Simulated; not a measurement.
**TiSi: a failed or faulty run and its cure**

System: TiSi (Amm2, 2 atoms in the cell).
Method of the first run: DFT, PBE, plane waves, PAW, no spin polarisation.

The structure derives from a Materials Project entry. Some settings of this run were made unusual or wrong on purpose. Text and figures count atoms from 1; the logs count them from 0 in places.

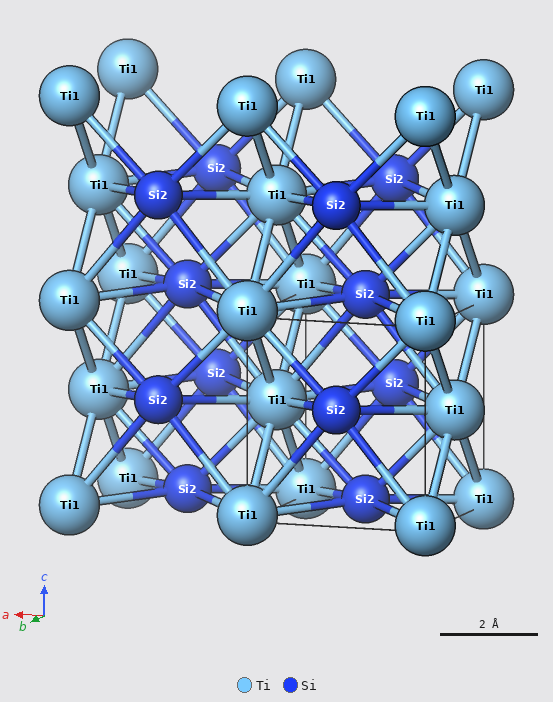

Fig. 1: The structure (ball-and-stick view of the cell 2 times as large as that of the calculation, set on its symmetry axes, repeated 2 × 1 × 2, seen at an oblique angle; atoms are numbered from 1 in the order of the input).

### The input, the first run
```yaml
crystal:
  lattice:
    - [3.9124615961, 0.0, 0.0]
    - [0.0, 1.7989824038, 2.1481245032]
    - [0.0, -1.7989824038, 2.1481245032]
  atoms:
    - { symbol: Ti, position: [0.0, 0.0308139077, 0.0308139077] }
    - { symbol: Si, position: [0.5, 0.5706860923, 0.5706860923] }
basis:
  ecutwfc: 420
kpoints:
  mp_grid: { grid: [1, 1, 1] }
hamiltonian:
  xc: pbe
scf:
  occupations: { method: gaussian, width: 0.1 }
  max_iter: 75
output:
  forces: true
  eigenvalues: true
  stress: true
```

Command:
```bash
dft run input.yaml --threads 1 --pin off --max-ram 1331MiB --backend cpu --events-out ev --progress --plain --runs-dir out
```

Hardware: 1 thread of an x86-64 CPU, shared host.

### Output, shortened to warnings, some set-up lines, iterations and results (the first run)
```
Basis set: ecut = 420 eV, 577 PW (Γ), exchange–correlation on 54×40×40 points (8 copies of the dense FFT grid, shifted against one another)
Symmetry: 4 space group operations
k-points: 1
Initial density: superposition of atomic densities (neutral atoms: chi_scale 0, normalization atom), corrected by the library's trained network
[...]
SCF iter   1: F=—  HF=-3138.512468 eV  |F-HF|=—  |Δ(HF+E_count)|=         —  Δρ=1.06e-1  dr2=5.40e0  ethr=1.77e-3  ⟨swp⟩=5.0  Hψ=68  notcnv=0
SCF iter   2: F=—  HF=-3136.847630 eV  |F-HF|=—  |Δ(HF+E_count)|=    1.66e0  Δρ=5.86e-2  dr2=1.07e0  ethr=1.77e-3  ⟨swp⟩=4.0  Hψ=39  notcnv=0
SCF iter   3: F=—  HF=-3136.611617 eV  |F-HF|=—  |Δ(HF+E_count)|=   2.36e-1  Δρ=2.72e-2  dr2=1.85e-1  ethr=1.77e-3  ⟨swp⟩=3.0  Hψ=36  notcnv=0
SCF iter   4: F=—  HF=-3136.578579 eV  |F-HF|=—  |Δ(HF+E_count)|=   3.30e-2  Δρ=1.01e-2  dr2=1.43e-2  ethr=1.16e-3  ⟨swp⟩=3.0  Hψ=39  notcnv=0
SCF iter   5: F=—  HF=-3136.579599 eV  |F-HF|=—  |Δ(HF+E_count)|=   1.02e-3  Δρ=2.61e-3  dr2=1.61e-3  ethr=8.92e-5  ⟨swp⟩=2.0  Hψ=13  notcnv=0
SCF iter   6: F=—  HF=-3136.579405 eV  |F-HF|=—  |Δ(HF+E_count)|=   1.94e-4  Δρ=2.93e-4  dr2=1.38e-5  ethr=1.01e-5  ⟨swp⟩=2.0  Hψ=15  notcnv=0
SCF iter   7: F=—  HF=-3136.579403 eV  |F-HF|=—  |Δ(HF+E_count)|=   1.78e-6  Δρ=3.52e-5  dr2=3.12e-7  ethr=8.64e-8  ⟨swp⟩=2.0  Hψ=16  notcnv=0
SCF iter   8: F=-3136.579404 eV  HF=-3136.579404 eV  |F-HF|=1.52e-8  |Δ(HF+E_count)|=   4.72e-8  Δρ=7.66e-6  dr2=2.18e-8  ethr=6.25e-10  ⟨swp⟩=6.0  Hψ=68  notcnv=0
SCF 1 converged in 8 iterations: F = -3136.579404 eV  dr2 = 2.18e-8
SCF converged after 8 iterations
Free energy (F): -3136.579404 eV
Harris-Foulkes:  -3136.579404 eV  (|F-HF|=1.52e-8)
Internal energy: -3136.579404 eV  (E = F + TS)
E sigma→0 (E₀):  -3136.579404 eV
Fermi energy:    14.830776 eV
--- Per-component energies (eV) ---
  E_band       = -118.512234
  E_kinetic    = 316.275594
  E_local      = -997.238222  (includes V_loc(G=0)·N_el)
  E_nonlocal   = 29.683339
  E_hartree    = 439.442255
  E_xc         = -154.688344
  E_vxc        = -171.492075  (∫ρ·V_xc dr)
  E_paw        = -1560.788033  (= ΣΔE_a)
  E_vpaw       = -174.621390  (= ΣTr[D̂ρ^β])
  E_aug_tail   = 0.000130  (compensation charges beyond the density's cutoff)
  E_ewald      = -1209.266123
  E_smearing   = -0.000000  (= −TS)
  E_closure    = 0.000000  (closes the sum)
  Σ components = -3136.579404   (vs F -3136.579404, Δ=0.00e0)
--- Forces (eV/Å), atoms counted from 1 ---
  atom   1  Ti     0.00000000     0.00000000    -0.54489971
  atom   2  Si     0.00000000     0.00000000     0.54495771
  max |Σ_I F_I| component: 5.80e-5 eV/Å
--- Stress (GPa, compression-positive) ---
       94.202085       0.000000       0.000000
        0.000000     -28.840885       0.000000
        0.000000       0.000000    -104.812625
  P = ⅓ Tr σ = -13.1505 GPa (-131.505 kbar)
```

**What should be changed in this input?**

A setting was made wrong on purpose: one k-point for a small cell (`kpoints.mp_grid.grid`). One point cannot sample the zone of a small cell. The run converged all the same; its numbers are those of the faulty input and shouldn't be used.

A run of the same system that converges differs from this input as follows (lines with − go, lines with + come):
```diff
-  mp_grid: { grid: [1, 1, 1] }
+  mp_grid: { grid: [12, 16, 16] }
-  max_iter: 75
```

### Output, shortened to warnings, some set-up lines, iterations and results (the second run)
```
Basis set: ecut = 420 eV, 577 PW (Γ), exchange–correlation on 54×40×40 points (8 copies of the dense FFT grid, shifted against one another)
Symmetry: 4 space group operations
k-points: 511 of 3072 (time reversal used)
Initial density: superposition of atomic densities (neutral atoms: chi_scale 0, normalization atom), corrected by the library's trained network
[...]
SCF iter   1: F=—  HF=-3136.515458 eV  |F-HF|=—  |Δ(HF+E_count)|=         —  Δρ=4.61e-3  dr2=5.37e-3  ethr=1.77e-3  ⟨swp⟩=5.0  Hψ=32803  notcnv=0
SCF iter   2: F=—  HF=-3136.514520 eV  |F-HF|=—  |Δ(HF+E_count)|=   9.37e-4  Δρ=2.58e-3  dr2=2.23e-3  ethr=3.36e-5  ⟨swp⟩=1.0  Hψ=10220  notcnv=0
SCF iter   3: F=—  HF=-3136.514236 eV  |F-HF|=—  |Δ(HF+E_count)|=   2.84e-4  Δρ=3.39e-4  dr2=7.15e-5  ethr=1.39e-5  ⟨swp⟩=2.2  Hψ=7572  notcnv=0
SCF iter   4: F=—  HF=-3136.514233 eV  |F-HF|=—  |Δ(HF+E_count)|=   3.22e-6  Δρ=8.59e-5  dr2=1.52e-6  ethr=4.47e-7  ⟨swp⟩=2.0  Hψ=8011  notcnv=0
SCF iter   5: F=-3136.514233 eV  HF=-3136.514233 eV  |F-HF|=4.92e-8  |Δ(HF+E_count)|=   8.17e-8  Δρ=1.96e-5  dr2=9.01e-8  ethr=9.50e-9  ⟨swp⟩=2.8  Hψ=10052  notcnv=0
SCF iter   6: F=-3136.514233 eV  HF=-3136.514233 eV  |F-HF|=7.73e-10  |Δ(HF+E_count)|=   2.11e-9  Δρ=3.01e-6  dr2=1.34e-9  ethr=5.63e-10  ⟨swp⟩=2.1  Hψ=22445  notcnv=0
SCF 1 converged in 6 iterations: F = -3136.514233 eV  dr2 = 1.34e-9
SCF converged after 6 iterations
Free energy (F): -3136.514233 eV
Harris-Foulkes:  -3136.514233 eV  (|F-HF|=7.73e-10)
Internal energy: -3136.508473 eV  (E = F + TS)
E sigma→0 (E₀):  -3136.511353 eV
Entropy (-TS):   -0.005760 eV (-2.880 meV/atom)
Fermi energy:    12.835729 eV
--- Per-component energies (eV) ---
  E_band       = -136.492571
  E_kinetic    = 315.217218
  E_local      = -982.062588  (includes V_loc(G=0)·N_el)
  E_nonlocal   = 33.719536
  E_hartree    = 420.620882
  E_xc         = -154.143819
  E_vxc        = -170.741162  (∫ρ·V_xc dr)
  E_paw        = -1560.593712  (= ΣΔE_a)
  E_vpaw       = -173.867815  (= ΣTr[D̂ρ^β])
  E_aug_tail   = 0.000133  (compensation charges beyond the density's cutoff)
  E_ewald      = -1209.266123
  E_smearing   = -0.005760  (= −TS)
  E_closure    = -0.000000  (closes the sum)
  Σ components = -3136.514233   (vs F -3136.514233, Δ=0.00e0)
--- Forces (eV/Å), atoms counted from 1 ---
  atom   1  Ti     0.00000000     0.00000000     0.10383412
  atom   2  Si     0.00000000     0.00000000    -0.10383355
  max |Σ_I F_I| component: 5.69e-7 eV/Å
--- Stress (GPa, compression-positive) ---
       -5.825536       0.000000       0.000000
        0.000000      -2.369413       0.000000
        0.000000       0.000000      -3.317154
  P = ⅓ Tr σ = -3.8374 GPa (-38.374 kbar)
```

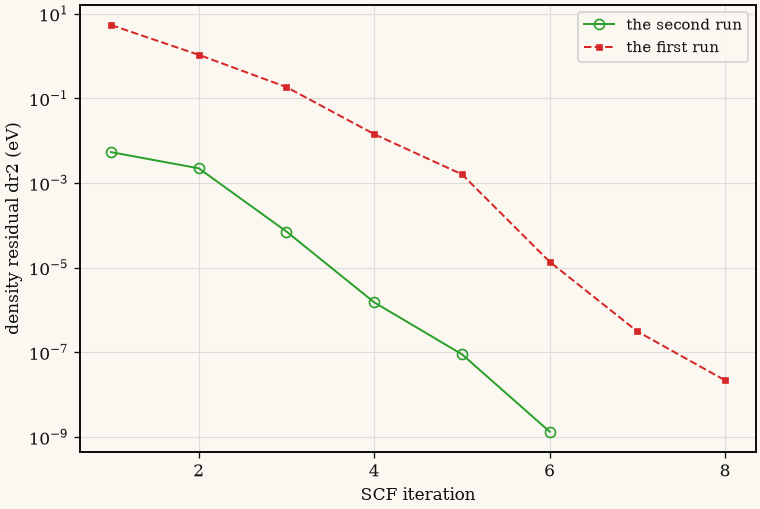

Fig. 2: Convergence of the two runs: density residual dr2 against the SCF iteration. The second run takes 6 iterations in all, and the first run takes 8.

### The two runs side by side

| quantity | the first run | the second run |
| --- | --- | --- |
| outcome | converged | converged |
| free energy per atom (eV) | −1568.2897 | −1568.2571 |
| energy per atom, smearing taken to zero (eV) | −1568.2897 | −1568.2557 |
| gap on the mesh (eV) | 2.39 | 0.00 |
| pressure (GPa) | −13.15 | −3.84 |
| largest force (eV/Å) | 0.545 | 0.104 |
| SCF iterations | 8 | 6 |
| irreducible k-points | 1 | 511 |
| plane waves at Γ | 577 | 577 |

The free energy of the second run is 32.6 meV per atom higher, which comes mainly from the change of mesh; a solver setting shouldn't move a converged energy. The gap of 2.39 eV on the mesh closes. Between meshes this is a matter of sampling: the true gap is no larger than the smaller value. The pressure goes from −13.15 to −3.84 GPa. The largest force goes from 0.545 to 0.104 eV/Å. The SCF takes 6 iterations against 8. The irreducible k-points go from 1 to 511.

Run times: of two timed runs behind this (inputs of 2 atoms), the shorter took 0.33 s of wall time and the longer 13 s, on one thread (processor not recorded). Of these: PBE single point, 13 s. The program was a development build.
